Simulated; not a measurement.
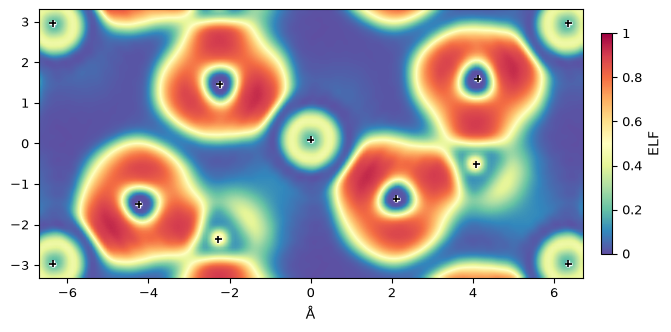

The ELF on a plane through atoms (crosses mark nuclei in the plane).

Theory: DFT, r2SCAN, plane-wave PAW, default files, scalar-relativistic.

Candidates:
A. ZnS, a = 3.81 Å, b = 3.81 Å, c = 43.58 Å, α = 90.00°, β = 90.00°, γ = 120.00°. Space group P3m1; a structure from a database of computed crystals, not necessarily the ambient phase.
B. Mg$_{2}$SiS$_{4}$, a = 12.71 Å, b = 7.43 Å, c = 5.93 Å, α = 90.00°, β = 90.00°, γ = 90.00°. Space group Pnma; a structure from a database of computed crystals, not necessarily the ambient phase.
C. SiO$_{2}$, a = 7.46 Å, b = 7.46 Å, c = 8.62 Å, α = 90.00°, β = 90.00°, γ = 90.00°. Space group P4₁2₁2; not relaxed (largest force 0.5 eV/Å).

Q: Which candidate gave the map?

A: Candidate B: Mg$_{2}$SiS$_{4}$ on the (010) plane of the conventional cell, which holds Mg, Si and S. Si–S (2.10 Å): the ELF peaks at about 0.90 between the atoms, as expected for localised, covalent bonding. Mg–S (2.57 Å): the ELF peaks at about 0.95 in the valence shell of S, 0.9 Å from its nucleus, and falls to about 0 next to Mg; a largely ionic contact.

Time and hardware: 3 timed runs behind this (inputs of 28 to 36 atoms) took 2.4 to 4.4 min of wall time each, on one thread of Intel Xeon 6975P-C (Granite Rapids) or Intel Xeon Platinum 8259CL (Skylake/Cascade Lake). The hosts were shared, so the times are rough. The program was a development build.
